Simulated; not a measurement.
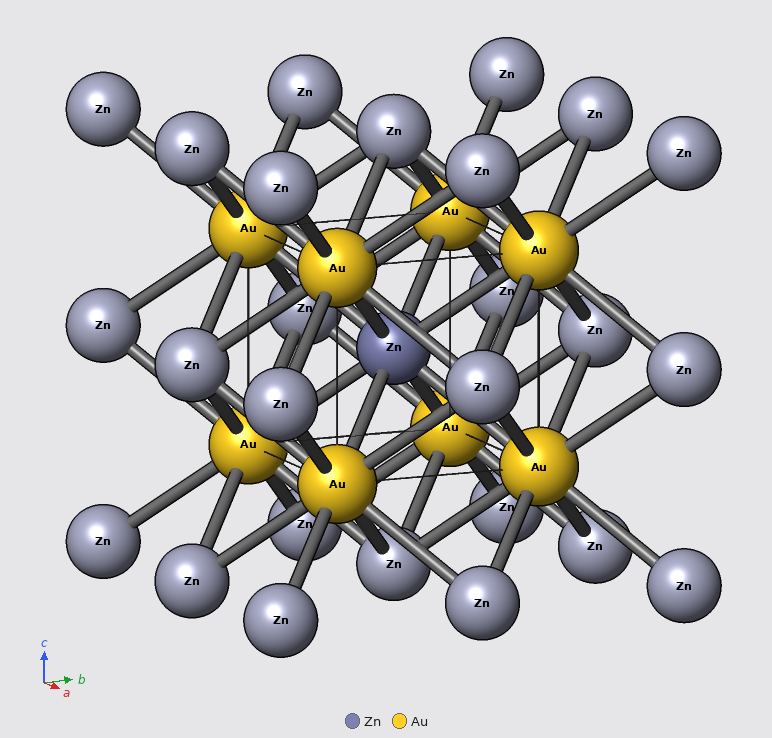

The image is a ball-and-stick drawing of a crystal, viewed slightly off an axis. The wireframe shows the conventional unit cell. Bonded atoms from the next cells complete the picture, in fainter colours.

State composition, symmetry and coordination.

It has the composition ZnAu. The atoms follow space group Pm-3m (No. 221); the Bravais lattice is primitive cubic. Prototype: caesium chloride (CsCl, B2) type. The cell comprises 1 formula unit: 1 Zn, 1 Au. Zn is coordinated by eight Au in a cubic arrangement. Au is coordinated by eight Zn in a cubic arrangement. The bonds build a three-dimensional framework.

Its origin is a structure listed in the Materials Project. Earlier steps of the study may have refined or changed the cell and positions. The program was used for an electronic-structure calculation on it.

At this level of theory the cell isn't at rest (compressed, at 5 GPa), so its distances can differ from those at equilibrium, the more so the softer the solid.

Run time: the PBE single point behind this (2 atoms in its input) needed 0.83 s (wall time) on one thread of Arm Neoverse V2, with a peak memory of 0.25 GiB. The host was shared, so the time is rough. The program was a development build.
